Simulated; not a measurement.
# EuFe2As2 (Fmmm): a series of runs

The runs below take EuFe2As2 through relaxation of cell and atoms, with revPBE+D4, BLYP+D3(BJ).

Everything below comes from runs of the program. Logs are shortened: lines on timing, memory, paths and dates and some standing lists are left out, and cuts for length are marked.

## (1) The crystal as given

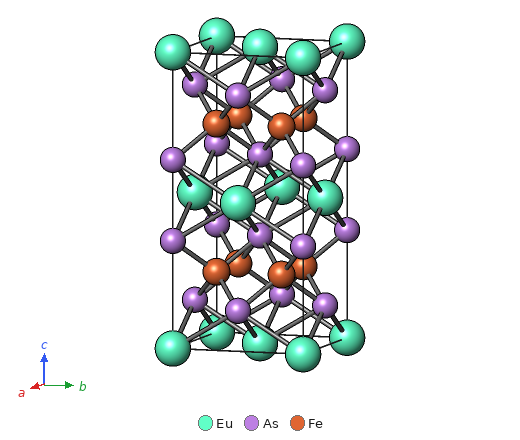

The structure, seen slightly off an axis (europium green, arsenic purple, iron orange).

## (2) Relaxation of cell and atoms, revPBE+D4, collinear spin, ferromagnetic start

input.yaml

```yaml
crystal:
  lattice:
    - [0.0, 2.7773, 6.0295]
    - [2.74915, 0.0, 6.0295]
    - [2.74915, 2.7773, 0.0]
  atoms:
    - { symbol: Eu, position: [0.0, 0.0, 0.0], spin: 7.0 }
    - { symbol: As, position: [0.6368, 0.6368, 0.3632] }
    - { symbol: As, position: [0.3632, 0.3632, 0.6368] }
    - { symbol: Fe, position: [0.25, 0.25, 0.25], spin: 3.0 }
    - { symbol: Fe, position: [0.75, 0.75, 0.75], spin: 3.0 }
hamiltonian:
  xc: revpbe
  pseudopotentials: { kind: paw }
  dispersion: d4
magnetization:
  spin_polarized: true
kpoints:
  mp_grid: { grid: [7, 7, 7] }
scf:
  occupations: { method: fermi_dirac, width: 0.05 }
output:
  forces: true
  stress: true
relax:
  f_tol: 0.01
  max_steps: 40
  cell: { stress_tol: 0.05 }
```

Potentials or basis: built-in PAW.

On the command line:

```
> dft run input.yaml --threads 2 --pin off --max-ram 5632MiB --backend cpu --events-out ev --progress --plain --runs-dir out
```

The log of the run:

```text
Warning: RAYON_NUM_THREADS=2 ignored (pool sized by the plan → 2); use --threads N
Engine: dft, x86_64-unknown-linux-gnu
Pseudopotentials: kind: paw
Pseudopotential: Eu, paw, valence charge 17, recommended cutoff 420 eV (normal), Eu.paw
Pseudopotential: As, paw, valence charge 15, recommended cutoff 420 eV (normal), As.paw
Pseudopotential: Fe, paw, valence charge 16, recommended cutoff 420 eV (normal), Fe.paw
Functional definition: revPBE
  parameter kappa = 1.245
  parameter beta = 0.06672455060314922
  exchange = pbe_x(kappa = kappa, mu = beta*pi^2/3)
  correlation = pbe_c(beta = beta)
Crystal: 5 atoms, lattice volume = 92.073 Å³
Basis set: ecut = 420 eV, 1805 PW (Γ), exchange–correlation on 90×90×54 points (8 copies of the dense FFT grid, shifted against one another)
Bands: 56, of which v1, the nominal top of the filled ones, is band 40 counted from 1 (39 counted from 0)
Symmetry: 8 space group operations
Space group: Fmmm (ITA 69), of the structure as read, at distance tolerance 4.5e-5 Å
Magnetic group: BNS 69.521 (UNI 619), of the structure as read, at distance tolerance 4.5e-5 Å
k-points: 64 of 343
Non-local potential: Eu, projectors of the file, l = 0: 3, l = 1: 2, l = 2: 2, l = 3: 3
Non-local potential: As, projectors of the file, l = 0: 2, l = 1: 2, l = 2: 3, l = 3: 1
Non-local potential: Fe, projectors of the file, l = 0: 3, l = 1: 2, l = 2: 3, l = 3: 1
PAW form: soft (Blöchl's): semilocal exchange-correlation on the pseudo side does not see the compensation charge
PAW frozen core: Eu, regenerated for the run's functional, and the local potential with it (the file was generated under x = pbe(κ = 0.804, μ = 0.2195149727645171), c = pbe(β = 0.06672455060314922))
PAW frozen core: As, regenerated for the run's functional, and the local potential with it (the file was generated under x = pbe(κ = 0.804, μ = 0.2195149727645171), c = pbe(β = 0.06672455060314922))
PAW frozen core: Fe, regenerated for the run's functional, and the local potential with it (the file was generated under x = pbe(κ = 0.804, μ = 0.2195149727645171), c = pbe(β = 0.06672455060314922))
PAW one-centre angular grid: Eu, 590 points (default); XC on 64 Gauss nodes
PAW one-centre angular grid: As, 590 points (default); XC on 64 Gauss nodes
PAW one-centre angular grid: Fe, 590 points (default); XC on 64 Gauss nodes
Initial density: superposition of atomic densities (chi_scale 0.1, normalization cell)
Starting moments: Σ|m| = 13 μB on 3 of 5 sites
Initial wavefunctions: pseudopotential atomic-orbital guess
Functional: x = revpbe(κ = 1.245, μ = 0.2195149727645171), c = pbe(β = 0.06672455060314922)
iter 1 solved again at ethr=1.31e-3 eV; its pass at ethr=3.10e-3 eV (dr2=1.04e0 eV) is discarded
SCF iter   1: F=—  HF=-27465.829474 eV  |F-HF|=—  |Δ(HF+E_count)|=         —  Δρ=2.73e-2 (↑2.73e-2 ↓2.70e-2)  dr2=1.05e0  dr2_m=3.26e-1  M=12.190 μB ∫|m|=12.456 μB  β_m=0.30  ethr=1.31e-3  ⟨swp⟩=1.4  Hψ=32919  notcnv=0
Mixer restart at iter 1: flushing history
preconditioner: auto → Kerker (q_TF=auto, 2.660 Å⁻¹)  [metal: Δε(μ)=0.006 eV  Ē_g=9.751 eV  σ=0.050 eV  W_gap=0.03  n_scr=32 (ndim 8)  ℏωp=24.8 eV  f_vac=0.000  D(μ)=6.98/eV (n_scr^D=78)]
spin=Collinear: Kerker preconditioning applied to the charge; magnetization (m = ρ↑ − ρ↓) channel mixes plain (no charge-response kernel on spin).
[... 164 lines left out ...]
SCF iter  17: F=—  HF=-27468.290877 eV  |F-HF|=—  |Δ(HF+E_count)|=  7.28e-12  Δρ=3.35e-7 (↑2.51e-7 ↓3.35e-7)  dr2=1.87e-10  dr2_m=3.39e-11  M=11.514 μB ∫|m|=11.937 μB  β_m=0.97  ethr=1.00e-12  ⟨swp⟩=2.0  Hψ=11271  notcnv=0
SCF iter  18: F=—  HF=-27468.290877 eV  |F-HF|=—  |Δ(HF+E_count)|=  2.69e-10  Δρ=1.48e-7 (↑1.48e-7 ↓6.73e-8)  dr2=1.98e-11  dr2_m=4.64e-12  M=11.514 μB ∫|m|=11.937 μB  β_m=0.89  ethr=1.00e-12  ⟨swp⟩=2.0  Hψ=11218  notcnv=0
SCF iter  19: F=-27468.290877 eV  HF=-27468.290877 eV  |F-HF|=2.91e-11  |Δ(HF+E_count)|=  2.18e-11  Δρ=1.67e-7 (↑1.67e-7 ↓4.95e-8)  dr2=3.70e-11  dr2_m=4.96e-12  M=11.514 μB ∫|m|=11.937 μB  ethr=1.00e-12  ⟨swp⟩=3.3  Hψ=24175  notcnv=0
SCF 8 converged in 19 iterations: F = -27468.290877 eV  dr2 = 3.70e-11
relax step   8: F+E_penalty+E_count = -27468.29087701 eV  Δ(F+E_penalty+E_count) = +2.384e-3 eV  max|allowed force component| = 2.221e-4 eV/Å  Δτ_max = 0.0000 Å  P = +0.009 GPa  Ω = 86.319 Å³  stress off target by 2.69e-2 GPa  SCF on the basis re-selected at this cell (its energy is not comparable with the rows above)  (19 SCF iters)
basis re-selected at this cell: Δ(F+E_penalty+E_count) = +2.384e-3 eV, ΔP = +0.007 GPa vs the last step (what re-selecting the basis moved, of the pressure what is left beyond the Pulay correction that the steps carried, after the strain that the cell walked since its last selection, with what the two solves' SCF thresholds leave and, on support functions, any second-order correction that the steps lacked; it is no measure of the basis error at this ecutwfc). This SCF's stress stands 2.69e-2 GPa from its target on what of the cell is left free (relax.cell.stress_tol is 5.00e-2 GPa) and its largest allowed force component is 2.22e-4 eV/Å (relax.f_tol is 1.00e-2 eV/Å): within both
SCF converged after 19 iterations
Magnetization: 11.5144 μB (45.2572 up, 33.7428 down)
Absolute magnetization: 11.9382 μB (∫|ρ↑−ρ↓|, with the PAW one-centre terms)
Spin contamination: 0.1620 ħ² per cell (⟨S²⟩ above its minimum at these occupations)
Per-site moments (μB) at R_I (Å): [(6.710920090852578, 1.2733794511505236), (-0.04953794990111661, 0.9915859988593073), (-0.049537949901116124, 0.9915859988593072), (2.2608736940217944, 0.9915859988593073), (2.2608736940217953, 0.9915859988593072)]
Free energy (F): -27468.290877 eV
Harris-Foulkes:  -27468.290877 eV  (|F-HF|=2.91e-11)
Internal energy: -27468.255855 eV  (E = F + TS)
E sigma→0 (E₀):  -27468.273366 eV
Entropy (-TS):   -0.035022 eV (-7.004 meV/atom)
Fermi energy:    15.244607 eV
--- Per-component energies (eV) ---
  E_band       = -803.233936
  E_kinetic    = 1269.971973
  E_local      = -10043.599765  (includes V_loc(G=0)·N_el)
  E_nonlocal   = -439.894520
  E_hartree    = 4716.175336
  E_xc         = -577.396440
  E_vxc        = -672.073363  (∫ρ·V_xc dr)
  E_paw        = -12811.214408  (= ΣΔE_a)
  E_vpaw       = -349.990567  (= ΣTr[D̂ρ^β])
  E_aug_tail   = 0.001807  (compensation charges beyond the density's cutoff)
  E_ewald      = -9578.668442
  E_disp       = -3.134931  (pairwise vdW)
  E_core_change = -0.496465  (= ΣΔE_core)
  E_smearing   = -0.035022  (= −TS)
  E_closure    = -0.000000  (closes the sum)
  Σ components = -27468.290877   (vs F -27468.290877, Δ=0.00e0)
--- Forces (eV/Å), atoms counted from 1 ---
  atom   1  Eu     0.00000000     0.00000000     0.00000000
  atom   2  As    -0.00000000    -0.00000000    -0.00022211
  atom   3  As     0.00000000     0.00000000     0.00022211
  atom   4  Fe     0.00000000    -0.00000000     0.00000000
  atom   5  Fe    -0.00000000     0.00000000    -0.00000000
  max |Σ_I F_I| component: 0.00e0 eV/Å
--- Stress (GPa, compression-positive) ---
        0.006403       0.000000      -0.000000
        0.000000      -0.007483       0.000000
       -0.000000       0.000000       0.026921
  P = ⅓ Tr σ = 0.0086 GPa (0.086 kbar)
--- Relaxed structure (7 steps of the walk, 7 accepted, 1 SCFs on fresh bases) ---
  F+E_penalty+E_count = -27468.29087701 eV   max|allowed force component| = 2.221e-4 eV/Å   (the final SCF, on the basis selected at the relaxed cell)
  cell:  # Å, volume = 86.3192 Å³
    - [0.0, 2.6947269660862383, 5.944218216011766]
    - [2.6944357508115293, 0.0, 5.944218216011766]
    - [2.6944357508115293, 2.6947269660862383, 0.0]
  atoms:
    - { symbol: Eu, position: [-5.754120494159739e-20, -5.754120494159739e-20, 5.754120494159739e-20] }
    - { symbol: As, position: [0.6267176056996699, 0.6267176056996697, 0.37328239430033017] }
    - { symbol: As, position: [0.3732823943003305, 0.3732823943003303, 0.6267176056996696] }
    - { symbol: Fe, position: [0.2500000000000001, 0.25, 0.24999999999999994] }
    - { symbol: Fe, position: [0.75, 0.7500000000000002, 0.7499999999999999] }
```

Run time: 2.1 min. Hardware: 2 threads of Intel Xeon 6975P-C (Granite Rapids), shared host; peak memory 1 GiB.

Results:

| Quantity | Value |
| --- | --- |
| Free energy | -27468.2909 eV |
| Relaxed volume | 17.26 Å³/atom |
| Relaxed cell | a = 6.527 Å, b = 6.526 Å, c = 3.811 Å, α = 73.03°, β = 73.02°, γ = 33.95° |
| Space group after relaxing (to 0.05 Å) | I4/mmm (No. 139) |
| Energy gained by relaxing | 31.9 meV/atom |
| Ionic steps | 8 |
| Pressure after relaxing | 0.0 GPa |
| Net moment | 11.51 μB per cell |
| Absolute moment | 11.94 μB per cell |
| Site moments | Eu +6.71; As -0.05; Fe +2.26 μB |

The path:
| step | energy change (eV) | largest force (eV/Å) | volume (Å³) |
| --- | --- | --- | --- |
| 1 | 0.0000 | 0.5421 | 92.07 |
| 2 | -0.1361 | 0.0251 | 83.39 |
| 3 | -0.1543 | 0.1850 | 85.97 |
| 4 | -0.1582 | 0.0919 | 86.02 |
| 5 | -0.1607 | 0.0631 | 86.35 |
| 6 | -0.1617 | 0.0235 | 86.28 |
| 7 | -0.1619 | 0.0003 | 86.32 |
| 8 | -0.1595 | 0.0002 | 86.32 |

Final structure:
```
Eu As Fe
1.0
     0.00000    2.69473    5.94422
     2.69444    0.00000    5.94422
     2.69444    2.69473    0.00000
Eu As Fe
1 2 2
Direct
  0.00000 0.00000 0.00000
  0.62672 0.62672 0.37328
  0.37328 0.37328 0.62672
  0.25000 0.25000 0.25000
  0.75000 0.75000 0.75000
```

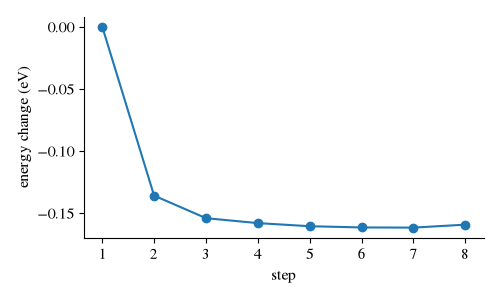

Energy along the run.

Caveat: the plane-wave basis is chosen anew once the cell has moved, so the energies of steps on either side of that aren't comparable; spin-orbit coupling is left out, which moves the levels of the heavy elements; without U or exact exchange the open f shell lies at the Fermi level, which spoils levels, moments and volumes; only a ferromagnetic start was run, and an antiferromagnetic order may lie lower in energy; the PAW data sets come from PBE, with cores solved anew for the run's functional, which leaves a small shift of forces and pressure. The state reached can hang on the start; a lower one may exist.

## (3) Relaxation of cell and atoms, BLYP+D3(BJ), collinear spin, ferromagnetic start

Changes to input.yaml since step 2:

```diff
@@ -12,5 +12,5 @@
 hamiltonian:
-  xc: revpbe
+  xc: blyp
   pseudopotentials: { kind: paw }
-  dispersion: d4
+  dispersion: d3bj
 magnetization:
```

Potentials or basis: built-in PAW.

On the command line:

```
> dft run input.yaml --threads 2 --pin off --max-ram 5632MiB --backend cpu --events-out ev --progress --plain --runs-dir out
```

Run time: 2.7 min. Hardware: 2 threads of Intel Xeon 6975P-C (Granite Rapids), shared host; peak memory 1 GiB.

Results (log left out):

```
Free energy                            : -27504.7294 eV
Relaxed volume                         : 16.36 Å³/atom
Relaxed cell                           : a = 5.949 Å, b = 5.949 Å, c = 3.946 Å, α = 70.63°, β = 70.63°, γ = 38.74°
Space group after relaxing (to 0.05 Å) : I4/mmm (No. 139)
Energy gained by relaxing              : 70.6 meV/atom
Ionic steps                            : 11
Pressure after relaxing                : 0.0 GPa
Net moment                             : 6.79 μB per cell
Absolute moment                        : 7.03 μB per cell
Site moments                           : Eu +6.69; As -0.01; Fe -0.04 μB
```

The path:
| step | energy change (eV) | largest force (eV/Å) | volume (Å³) |
| --- | --- | --- | --- |
| 1 | 0.0000 | 0.7542 | 92.07 |
| 2 | -0.1967 | 0.7923 | 83.65 |
| 3 | -0.2542 | 0.0734 | 83.97 |
| 4 | -0.2977 | 0.0489 | 83.64 |
| 5 | -0.3427 | 0.3669 | 82.96 |
| 6 | -0.3538 | 0.0452 | 82.61 |
| 7 | -0.3559 | 0.0149 | 81.63 |
| 8 | -0.3559 | 0.0024 | 81.88 |
| 9 | -0.3529 | 0.0020 | 81.88 |
| 10 | -0.3529 | 0.0005 | 81.82 |
| 11 | -0.3529 | 0.0005 | 81.82 |

Final structure:
```yaml
crystal:
  lattice:
    - [0.00000, 2.79041, 5.25426]
    - [2.79038, 0.00000, 5.25426]
    - [2.79038, 2.79041, 0.00000]
  atoms:
    - { symbol: Eu, position: [0.00000, 0.00000, 0.00000] }
    - { symbol: As, position: [0.63771, 0.63771, 0.36229] }
    - { symbol: As, position: [0.36229, 0.36229, 0.63771] }
    - { symbol: Fe, position: [0.25000, 0.25000, 0.25000] }
    - { symbol: Fe, position: [0.75000, 0.75000, 0.75000] }
```

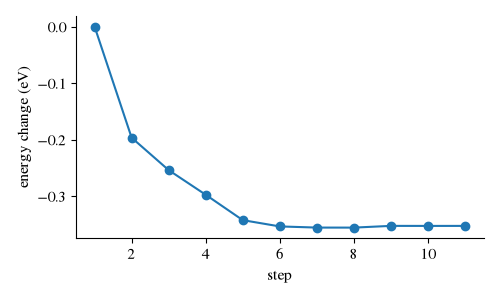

Energy along the run.

Caveat: the plane-wave basis is chosen anew once the cell has moved, so the energies of steps on either side of that aren't comparable; spin-orbit coupling is left out, which moves the levels of the heavy elements; the volume moved by -11 % from the deposited cell, more than functionals usually miss; without U or exact exchange the open f shell lies at the Fermi level, which spoils levels, moments and volumes; only a ferromagnetic start was run, and an antiferromagnetic order may lie lower in energy; the PAW data sets come from PBE, with cores solved anew for the run's functional, which leaves a small shift of forces and pressure. The state reached can hang on the start; a lower one may exist.
